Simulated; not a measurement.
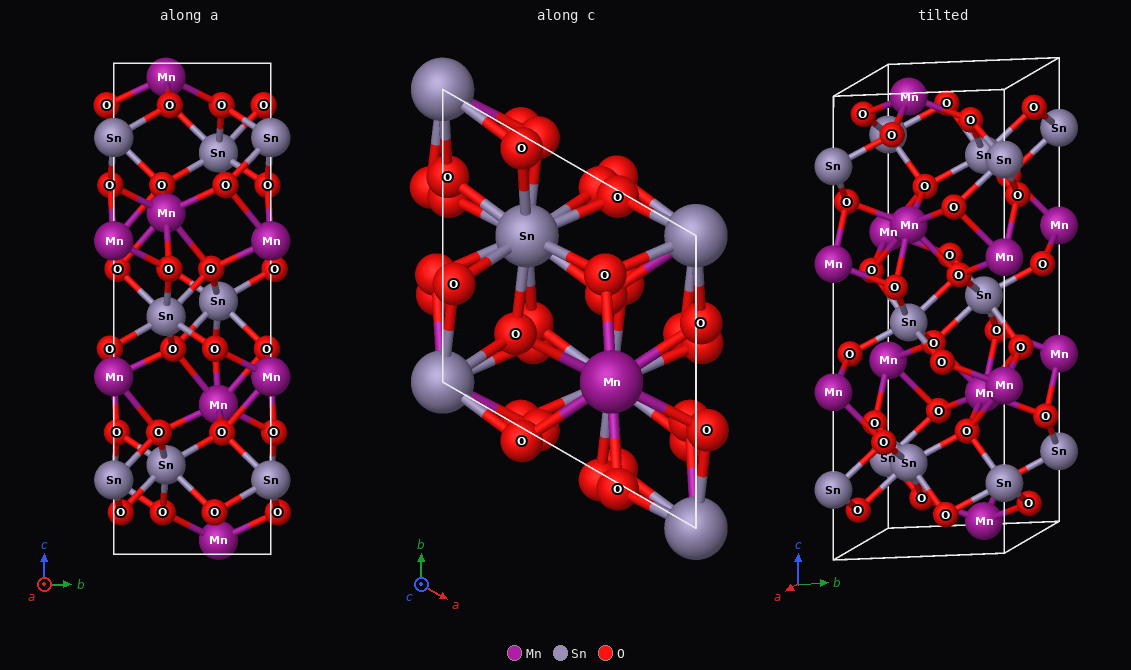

The figure gives a ball-and-stick picture of the atoms, viewed along the a axis, along the c axis and slightly off an axis. Atoms at the boundary of the conventional unit cell (the box) are drawn once for each face, edge or corner they touch.

Size of the cell: a = 5.36 Å, b = 5.36 Å, c = 14.50 Å, α = 90.00°, β = 90.00°, γ = 120.00°.

The composition is MnSnO3.

What lattice type does the structure have?

Rhombohedral (trigonal R) lattice; the crystal system is trigonal.

Which atoms are bonded to O?

Each O has two Mn and two Sn (about 2.1 to 2.3 Å to Mn, 2.0 to 2.1 Å to Sn).

What is the coordination of Mn?

Each Mn has six O at about 2.1 to 2.3 Å. Some metal-metal contacts may not be counted.

Origin of the cell: a structure as deposited in the Crystallography Open Database. The program was used for an electronic-structure calculation on it.

At this level of theory the cell isn't at rest (stretched, at -5 GPa), so its distances can differ from those at equilibrium, the more so the softer the solid.

Timing: the run behind this (10 atoms in its input) took 13 s of wall time on 4 threads of Arm Neoverse V1, with a peak memory of 0.86 GiB. The command was `dft run input.yaml --threads 4 --pin off --max-ram 9216MiB --backend cpu --events-out ev --progress --plain --runs-dir out`. The host was shared with other jobs. The program was a development build.
